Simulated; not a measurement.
**Geometry relaxation, with input and output: CaZrF6 (part 1 of 2)**

System: CaZrF6 (Fm-3m, 8 atoms in the cell).
Method: DFT, r2SCAN, plane waves, PAW, no spin polarisation.

The structure derives from a Materials Project entry. The geometry comes from this level: PBE.

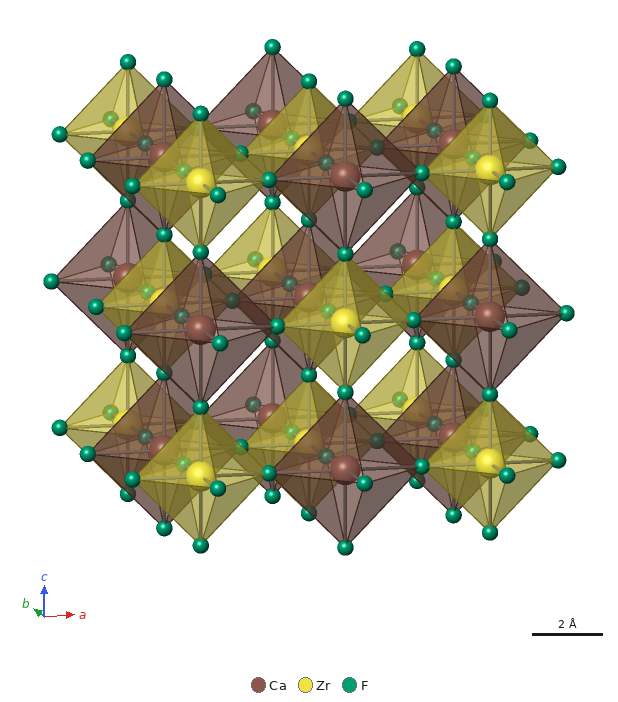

**Figure 1.** The structure as given in the input (polyhedral view of the cell 4 times as large as that of the calculation, set on its symmetry axes, seen slightly off an axis; polyhedra are completed across the faces of the cell).

## The input
```yaml
crystal:
  lattice:
    - [0.0, 4.3027852307, 4.3027852307]
    - [4.3027852307, 0.0, 4.3027852307]
    - [4.3027852307, 4.3027852307, 0.0]
  atoms:
    - { symbol: Ca, position: [0.5, 0.5, 0.5] }
    - { symbol: Zr, position: [0.0, 0.0, 0.0] }
    - { symbol: F, position: [0.7644930408, 0.2355069592, 0.2355069592] }
    - { symbol: F, position: [0.2355069592, 0.7644930408, 0.7644930408] }
    - { symbol: F, position: [0.2355069592, 0.7644930408, 0.2355069592] }
    - { symbol: F, position: [0.7644930408, 0.2355069592, 0.7644930408] }
    - { symbol: F, position: [0.2355069592, 0.2355069592, 0.7644930408] }
    - { symbol: F, position: [0.7644930408, 0.7644930408, 0.2355069592] }
kpoints:
  mp_grid: { grid: [6, 6, 6] }
hamiltonian:
  xc: r2scan
scf:
  occupations: { method: fermi_dirac, width: 0.02 }
relax:
  f_tol: 0.005
  cell: {}
```

Run as:
```bash
dft run input.yaml --threads 4 --pin off --max-ram 7372MiB --backend cpu --events-out ev --progress --plain --runs-dir out
```

## Output
```
Engine: dft, x86_64-unknown-linux-gnu
Pseudopotentials: kind: paw
Pseudopotential: Ca, paw, valence charge 10, recommended cutoff 500 eV (meta_gga), Ca.paw
Pseudopotential: Zr, paw, valence charge 12, recommended cutoff 500 eV (meta_gga), Zr.paw
Pseudopotential: F, paw, valence charge 7, recommended cutoff 500 eV (meta_gga), F.paw
Functional definition: r2SCAN
  parameter k0 = 0.174
  parameter k1 = 0.065
  parameter a1 = 4.9479
  exchange = r2scan_x(k0 = k0, k1 = k1, a1 = a1)
  correlation = r2scan_c
Crystal: 8 atoms, lattice volume = 159.323 Å³
Basis set: ecut = 500 eV, 4015 PW (Γ), exchange–correlation on 180×180×180 points (64 copies of the dense FFT grid, shifted against one another)
Bands: 40, of which v1, the nominal top of the filled ones, is band 32 counted from 1 (31 counted from 0)
Symmetry: 48 space group operations
Space group: Fm-3m (ITA 225), of the structure as read, at distance tolerance 5.4e-5 Å
k-points: 16 of 216
Non-local potential: Ca, projectors of the file, l = 0: 3, l = 1: 2, l = 2: 2
Non-local potential: Zr, projectors of the file, l = 0: 3, l = 1: 2, l = 2: 2, l = 3: 2
Non-local potential: F, projectors of the file, l = 0: 2, l = 1: 2, l = 2: 1
PAW form: soft (Blöchl's): semilocal exchange-correlation on the pseudo side does not see the compensation charge
PAW frozen core: Ca, regenerated for the run's functional (the file was generated under x = pbe(κ = 0.804, μ = 0.2195149727645171), c = pbe(β = 0.06672455060314922))
PAW frozen core: Zr, regenerated for the run's functional (the file was generated under x = pbe(κ = 0.804, μ = 0.2195149727645171), c = pbe(β = 0.06672455060314922))
PAW frozen core: F, regenerated for the run's functional (the file was generated under x = pbe(κ = 0.804, μ = 0.2195149727645171), c = pbe(β = 0.06672455060314922))
PAW one-centre angular grid: Ca, 302 points (default); XC on 160 Gauss nodes
PAW one-centre angular grid: Zr, 590 points (default); XC on 160 Gauss nodes
PAW one-centre angular grid: F, 302 points (default); XC on 160 Gauss nodes
Initial density: superposition of atomic densities (neutral atoms: chi_scale 0, normalization atom), corrected by the library's trained network
Initial wavefunctions: pseudopotential atomic-orbital guess
Functional: x = r2scan, c = r2scan; τ floored in thin density (d = 2e-4 eV/Å³)
SCF iter   1: F=—  HF=-10890.622013 eV  |F-HF|=—  |Δ(HF+E_count)|=         —  Δρ=1.07e-2  dr2=2.04e-1  dr2_τ=2.48e-1  ethr=1.77e-3  ⟨swp⟩=9.2  Hψ=2989  notcnv=0
preconditioner: auto → Resta (q_TF=auto, 2.344 Å⁻¹)  ε∞=2.5  [insulator: Δε(μ)=8.033 eV  Ē_g=18.682 eV  σ=0.020 eV  W_gap=1.00  n_scr=26 (ndim 8)  ℏωp=22.8 eV  f_vac=0.342  D(μ)=0.00/eV (n_scr^D=0)  ε∞_Penn≈2.5]
SCF iter   2: F=—  HF=-10890.714065 eV  |F-HF|=—  |Δ(HF+E_count)|=   9.21e-2  Δρ=4.95e-3  dr2=1.10e-2  dr2_τ=6.59e-3  ethr=3.18e-4  ⟨swp⟩=3.0  Hψ=1534  notcnv=0  defer=54
SCF iter   3: F=—  HF=-10890.714147 eV  |F-HF|=—  |Δ(HF+E_count)|=   8.26e-5  Δρ=1.90e-3  dr2=2.94e-3  dr2_τ=4.92e-4  ethr=1.72e-5  ⟨swp⟩=2.0  Hψ=1172  notcnv=0  defer=38
automatic band count: iteration 3 solves 39 bands in place of 40: the levels show a gap, and the empty bands left out lie too high to hold charge; the band table lists the bands solved (type scf.n_extra_bands for more)
SCF iter   4: F=—  HF=-10890.713943 eV  |F-HF|=—  |Δ(HF+E_count)|=   2.04e-4  Δρ=5.18e-4  dr2=1.91e-4  dr2_τ=3.18e-5  ethr=4.59e-6  ⟨swp⟩=2.2  Hψ=951  notcnv=0  defer=38
SCF iter   5: F=—  HF=-10890.713992 eV  |F-HF|=—  |Δ(HF+E_count)|=   4.91e-5  Δρ=7.14e-5  dr2=5.70e-6  dr2_τ=7.38e-7  ethr=2.98e-7  ⟨swp⟩=2.0  Hψ=778  notcnv=0  defer=38
SCF iter   6: F=—  HF=-10890.713844 eV  |F-HF|=—  |Δ(HF+E_count)|=   1.48e-4  Δρ=1.22e-5  dr2=2.78e-7  dr2_τ=3.59e-8  ethr=8.90e-9  ⟨swp⟩=2.1  Hψ=1043  notcnv=0  defer=38
SCF iter   7: F=-10890.713845 eV  HF=-10890.713845 eV  |F-HF|=8.41e-8  |Δ(HF+E_count)|=   7.31e-7  Δρ=3.15e-6  dr2=2.37e-8  dr2_τ=2.38e-9  ethr=1.56e-10  ⟨swp⟩=4.0  Hψ=2202  notcnv=0
SCF 1 converged in 7 iterations: F = -10890.713845 eV  dr2 = 2.37e-8
  greatest PAW one-centre occupation: 0.995 electrons in one spin orbital (limit 2), on the Ca atom at site 0 (counted from 0), in its partial waves of l = 0
relax step   1: F+E_penalty+E_count = -10890.71384486 eV  Δ(F+E_penalty+E_count) = +0.000e0 eV  max|allowed force component| = 1.133e-1 eV/Å  Δτ_max = 0.0000 Å  P = -1.705 GPa  Ω = 159.323 Å³  (7 SCF iters, dr2 threshold 1.00e-7 eV, accepted)
Crystal: 8 atoms, lattice volume = 155.872 Å³
Basis set: ecut = 500 eV, 3839 PW (Γ), exchange–correlation on 180×180×180 points (64 copies of the dense FFT grid, shifted against one another)
Initial density: handed on by an earlier stage of this run
Initial wavefunctions: those handed on with the density
iter 1 solved again at ethr=9.83e-6 eV; its pass at ethr=3.10e-3 eV (dr2=6.29e-3 eV) is discarded
SCF iter   1: F=—  HF=-10890.709567 eV  |F-HF|=—  |Δ(HF+E_count)|=         —  Δρ=1.47e-3  dr2=6.43e-3  dr2_τ=3.05e-2  ethr=9.83e-6  ⟨swp⟩=1.9  Hψ=3014  notcnv=0
automatic band count: iteration 1 solves 39 bands in place of 40: the levels show a gap, and the empty bands left out lie too high to hold charge; the band table lists the bands solved (type scf.n_extra_bands for more)
preconditioner: auto → Resta (q_TF=auto, 2.352 Å⁻¹)  ε∞=2.6  [insulator: Δε(μ)=7.658 eV  Ē_g=18.314 eV  σ=0.020 eV  W_gap=1.00  n_scr=26 (ndim 8)  ℏωp=23.0 eV  f_vac=0.344  D(μ)=0.00/eV (n_scr^D=0)  ε∞_Penn≈2.6]
SCF iter   2: F=—  HF=-10890.736060 eV  |F-HF|=—  |Δ(HF+E_count)|=   2.65e-2  Δρ=8.12e-4  dr2=1.97e-3  dr2_τ=7.23e-5  ethr=9.83e-6  ⟨swp⟩=3.1  Hψ=1333  notcnv=0
SCF iter   3: F=—  HF=-10890.735576 eV  |F-HF|=—  |Δ(HF+E_count)|=   4.84e-4  Δρ=4.76e-4  dr2=3.50e-4  dr2_τ=4.19e-5  ethr=3.08e-6  ⟨swp⟩=2.9  Hψ=1248  notcnv=0
SCF iter   4: F=—  HF=-10890.735452 eV  |F-HF|=—  |Δ(HF+E_count)|=   1.24e-4  Δρ=1.69e-4  dr2=4.73e-5  dr2_τ=4.41e-6  ethr=5.47e-7  ⟨swp⟩=2.6  Hψ=1125  notcnv=0
SCF iter   5: F=—  HF=-10890.735487 eV  |F-HF|=—  |Δ(HF+E_count)|=   3.50e-5  Δρ=6.14e-5  dr2=5.50e-6  dr2_τ=6.62e-7  ethr=7.39e-8  ⟨swp⟩=2.0  Hψ=1043  notcnv=0
SCF iter   6: F=-10890.735502 eV  HF=-10890.735500 eV  |F-HF|=2.42e-6  |Δ(HF+E_count)|=   1.30e-5  Δρ=1.26e-5  dr2=4.03e-7  dr2_τ=2.00e-8  ethr=1.25e-9  ⟨swp⟩=3.0  Hψ=2521  notcnv=0
SCF 2 converged in 6 iterations: F = -10890.735502 eV  dr2 = 4.03e-7
relax step   2: F+E_penalty+E_count = -10890.73550243 eV  Δ(F+E_penalty+E_count) = -2.166e-2 eV  max|allowed force component| = 4.072e-2 eV/Å  Δτ_max = 0.0024 Å  P = -0.130 GPa  Ω = 155.872 Å³  energy of the carried Pulay correction = +2.062e-3 eV  (6 SCF iters, dr2 threshold 8.00e-7 eV, accepted)
Crystal: 8 atoms, lattice volume = 155.227 Å³
iter 1 solved again at ethr=5.61e-7 eV; its pass at ethr=3.10e-3 eV (dr2=3.59e-4 eV) is discarded
SCF iter   1: F=—  HF=-10890.735051 eV  |F-HF|=—  |Δ(HF+E_count)|=         —  Δρ=4.03e-4  dr2=3.15e-4  dr2_τ=5.13e-3  ethr=5.61e-7  ⟨swp⟩=2.1  Hψ=3006  notcnv=0
automatic band count: iteration 1 solves 39 bands in place of 40: the levels show a gap, and the empty bands left out lie too high to hold charge; the band table lists the bands solved (type scf.n_extra_bands for more)
preconditioner: auto → Resta (q_TF=auto, 2.354 Å⁻¹)  ε∞=2.6  [insulator: Δε(μ)=7.699 eV  Ē_g=18.331 eV  σ=0.020 eV  W_gap=1.00  n_scr=26 (ndim 8)  ℏωp=23.1 eV  f_vac=0.348  D(μ)=0.00/eV (n_scr^D=0)  ε∞_Penn≈2.6]
SCF iter   2: F=—  HF=-10890.736640 eV  |F-HF|=—  |Δ(HF+E_count)|=   1.59e-3  Δρ=1.95e-4  dr2=9.76e-5  dr2_τ=5.72e-6  ethr=4.93e-7  ⟨swp⟩=2.0  Hψ=1232  notcnv=0
SCF iter   3: F=—  HF=-10890.736464 eV  |F-HF|=—  |Δ(HF+E_count)|=   1.77e-4  Δρ=5.88e-5  dr2=6.85e-6  dr2_τ=9.69e-7  ethr=1.53e-7  ⟨swp⟩=2.2  Hψ=1040  notcnv=0
SCF iter   4: F=—  HF=-10890.736468 eV  |F-HF|=—  |Δ(HF+E_count)|=   4.34e-6  Δρ=2.77e-5  dr2=1.35e-6  dr2_τ=1.73e-7  ethr=1.07e-8  ⟨swp⟩=2.9  Hψ=1275  notcnv=0
SCF iter   5: F=—  HF=-10890.736469 eV  |F-HF|=—  |Δ(HF+E_count)|=   1.42e-6  Δρ=2.56e-5  dr2=6.20e-7  dr2_τ=7.69e-8  ethr=2.11e-9  ⟨swp⟩=2.0  Hψ=1056  notcnv=0
SCF iter   6: F=-10890.736470 eV  HF=-10890.736470 eV  |F-HF|=1.20e-7  |Δ(HF+E_count)|=   1.09e-7  Δρ=3.60e-6  dr2=2.34e-8  dr2_τ=1.85e-9  ethr=1.62e-10  ⟨swp⟩=2.9  Hψ=2268  notcnv=0
SCF 3 converged in 6 iterations: F = -10890.736470 eV  dr2 = 2.34e-8
relax step   3: F+E_penalty+E_count = -10890.73646962 eV  Δ(F+E_penalty+E_count) = -9.672e-4 eV  max|allowed force component| = 9.622e-3 eV/Å  Δτ_max = 0.0034 Å  P = +0.004 GPa  Ω = 155.227 Å³  energy of the carried Pulay correction = +2.456e-3 eV  (6 SCF iters, dr2 threshold 1.04e-7 eV, accepted)
Crystal: 8 atoms, lattice volume = 155.294 Å³
iter 1 solved again at ethr=9.71e-9 eV; its pass at ethr=3.10e-3 eV (dr2=6.22e-6 eV) is discarded
SCF iter   1: F=—  HF=-10890.736570 eV  |F-HF|=—  |Δ(HF+E_count)|=         —  Δρ=5.96e-5  dr2=5.92e-6  dr2_τ=1.09e-4  ethr=9.71e-9  ⟨swp⟩=2.5  Hψ=2884  notcnv=0
automatic band count: iteration 1 solves 39 bands in place of 40: the levels show a gap, and the empty bands left out lie too high to hold charge; the band table lists the bands solved (type scf.n_extra_bands for more)
preconditioner: auto → Resta (q_TF=auto, 2.354 Å⁻¹)  ε∞=2.6  [insulator: Δε(μ)=7.701 eV  Ē_g=18.330 eV  σ=0.020 eV  W_gap=1.00  n_scr=26 (ndim 8)  ℏωp=23.1 eV  f_vac=0.348  D(μ)=0.00/eV (n_scr^D=0)  ε∞_Penn≈2.6]
SCF iter   2: F=—  HF=-10890.736444 eV  |F-HF|=—  |Δ(HF+E_count)|=   1.26e-4  Δρ=2.76e-5  dr2=1.37e-6  dr2_τ=1.38e-7  ethr=9.26e-9  ⟨swp⟩=2.0  Hψ=1120  notcnv=0
SCF iter   3: F=—  HF=-10890.736444 eV  |F-HF|=—  |Δ(HF+E_count)|=   3.71e-7  Δρ=7.21e-6  dr2=8.12e-8  dr2_τ=1.33e-8  ethr=2.15e-9  ⟨swp⟩=2.1  Hψ=1022  notcnv=0
SCF iter   4: F=—  HF=-10890.736444 eV  |F-HF|=—  |Δ(HF+E_count)|=   9.84e-9  Δρ=1.83e-6  dr2=8.43e-9  dr2_τ=1.22e-9  ethr=1.27e-10  ⟨swp⟩=2.9  Hψ=1210  notcnv=0
SCF iter   5: F=-10890.736444 eV  HF=-10890.736444 eV  |F-HF|=3.06e-10  |Δ(HF+E_count)|=   4.18e-9  Δρ=1.25e-6  dr2=1.70e-9  dr2_τ=2.28e-10  ethr=9.04e-12  ⟨swp⟩=4.0  Hψ=1877  notcnv=0
SCF 4 converged in 5 iterations: F = -10890.736444 eV  dr2 = 1.70e-9
relax step   4: F+E_penalty+E_count = -10890.73644396 eV  Δ(F+E_penalty+E_count) = +2.567e-5 eV  max|allowed force component| = 2.171e-4 eV/Å  Δτ_max = 0.0005 Å  P = -0.000 GPa  Ω = 155.294 Å³  energy of the carried Pulay correction = +2.415e-3 eV  (5 SCF iters, dr2 threshold 5.79e-9 eV, accepted)
Initial wavefunctions: pseudopotential atomic-orbital guess (no wavefunctions were taken with the density)
iter 1 solved again at ethr=4.34e-8 eV; its pass at ethr=3.10e-3 eV (dr2=2.78e-5 eV) is discarded
SCF iter   1: F=—  HF=-10890.733700 eV  |F-HF|=—  |Δ(HF+E_count)|=         —  Δρ=1.03e-4  dr2=1.63e-6  dr2_τ=6.34e-6  ethr=4.34e-8  ⟨swp⟩=3.1  Hψ=4988  notcnv=0
preconditioner: auto → Resta (q_TF=auto, 2.354 Å⁻¹)  ε∞=2.5  [insulator: Δε(μ)=7.702 eV  Ē_g=18.540 eV  σ=0.020 eV  W_gap=1.00  n_scr=26 (ndim 8)  ℏωp=23.1 eV  f_vac=0.349  D(μ)=0.00/eV (n_scr^D=0)  ε∞_Penn≈2.5]
SCF iter   2: F=—  HF=-10890.733843 eV  |F-HF|=—  |Δ(HF+E_count)|=   1.43e-4  Δρ=5.11e-5  dr2=4.76e-7  dr2_τ=7.51e-7  ethr=2.55e-9  ⟨swp⟩=2.1  Hψ=928  notcnv=0
SCF iter   3: F=—  HF=-10890.733844 eV  |F-HF|=—  |Δ(HF+E_count)|=   9.53e-7  Δρ=1.46e-5  dr2=1.23e-7  dr2_τ=4.51e-8  ethr=7.43e-10  ⟨swp⟩=2.0  Hψ=1077  notcnv=0
SCF iter   4: F=—  HF=-10890.733844 eV  |F-HF|=—  |Δ(HF+E_count)|=   1.30e-9  Δρ=1.14e-6  dr2=1.19e-9  dr2_τ=3.78e-10  ethr=1.92e-10  ⟨swp⟩=2.2  Hψ=946  notcnv=0
SCF iter   5: F=—  HF=-10890.733844 eV  |F-HF|=—  |Δ(HF+E_count)|=   1.02e-9  Δρ=2.50e-7  dr2=8.54e-11  dr2_τ=1.68e-11  ethr=1.86e-12  ⟨swp⟩=2.0  Hψ=1132  notcnv=0
SCF iter   6: F=-10890.733844 eV  HF=-10890.733844 eV  |F-HF|=1.09e-11  |Δ(HF+E_count)|=  6.37e-11  Δρ=5.93e-8  dr2=8.52e-12  dr2_τ=7.17e-13  ethr=1.00e-12  ⟨swp⟩=4.0  Hψ=1894  notcnv=0
SCF 5 converged in 6 iterations: F = -10890.733844 eV  dr2 = 8.52e-12
relax step   5: F+E_penalty+E_count = -10890.73384433 eV  Δ(F+E_penalty+E_count) = +2.600e-3 eV  max|allowed force component| = 7.091e-5 eV/Å  Δτ_max = 0.0000 Å  P = +0.015 GPa  Ω = 155.294 Å³  stress off target by 1.47e-2 GPa  SCF on the basis re-selected at this cell (its energy is not comparable with the rows above)  (6 SCF iters)
```

Time and hardware: the r2SCAN relaxation behind this (8 atoms in its input) needed 7.9 s of wall time on 4 threads of Intel Xeon 6975P-C (Granite Rapids), with a peak memory of 0.98 GiB. The host was shared, and the program was a development build.
